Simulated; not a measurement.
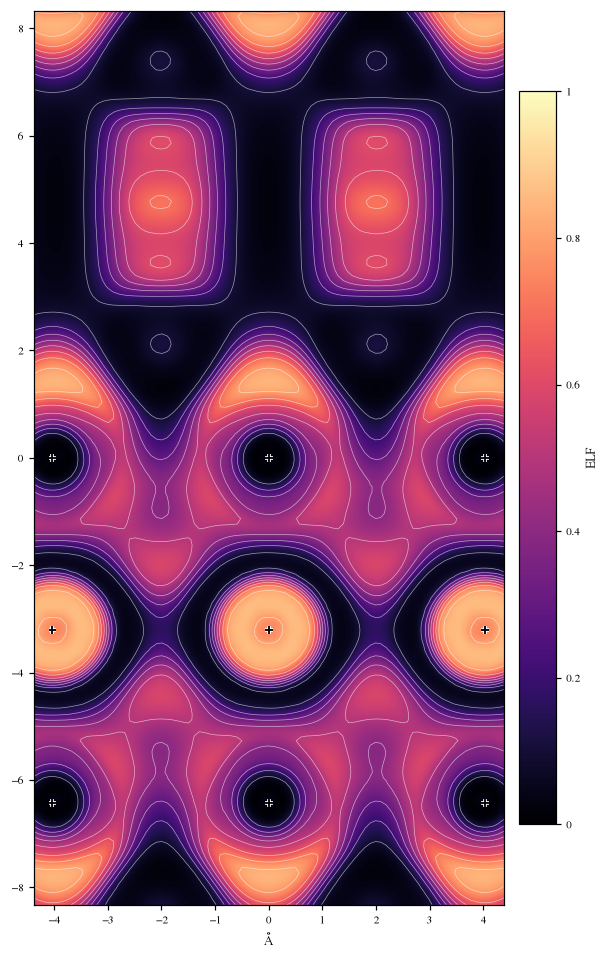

The electron localisation function on a plane through atoms (crosses mark nuclei in the plane).

Computed with Kohn-Sham DFT of a periodic cell, PBE, built-in PAW.

Candidates:
A. CaGe$_{2}$, a = 4.03 Å, b = 4.03 Å, c = 15.95 Å, α = 90.00°, β = 90.00°, γ = 120.00°. Space group R-3m; a cell that goes back to a database of computed crystals (as listed there, or changed since), not necessarily the ambient phase.
B. MnS, a = 5.21 Å, b = 5.21 Å, c = 5.21 Å, α = 90.00°, β = 90.00°, γ = 90.00°. Space group Fm-3m; computed pressure about −3 GPa in this cell; spin-polarised.
C. Pt, a = 3.23 Å, b = 3.23 Å, c = 3.23 Å, α = 90.00°, β = 90.00°, γ = 90.00°. Space group Im-3m; a cell that goes back to a database of computed crystals (as listed there, or changed since), not necessarily the ambient phase; computed pressure about −13 GPa in this cell.

Which system is this?

Candidate A: CaGe$_{2}$ on the (100) plane of the conventional cell, which holds Ge and Ca. Ca–Ge (3.21 Å): the ELF is about 0.25 at the midpoint and 0.05 at its lowest between the atoms (no localised pair shows between them).

Run times: 3 timed runs behind this (PBE single point) took 0.66 to 4.3 s of wall time each, on 2 threads of Arm Neoverse V1 or Arm Neoverse V2. Launch command of the longest: `dft run input.yaml --threads 2 --pin off --max-ram 5120MiB --backend cpu --events-out ev --progress --plain --runs-dir out`. The hosts were shared, and the program was a development build.
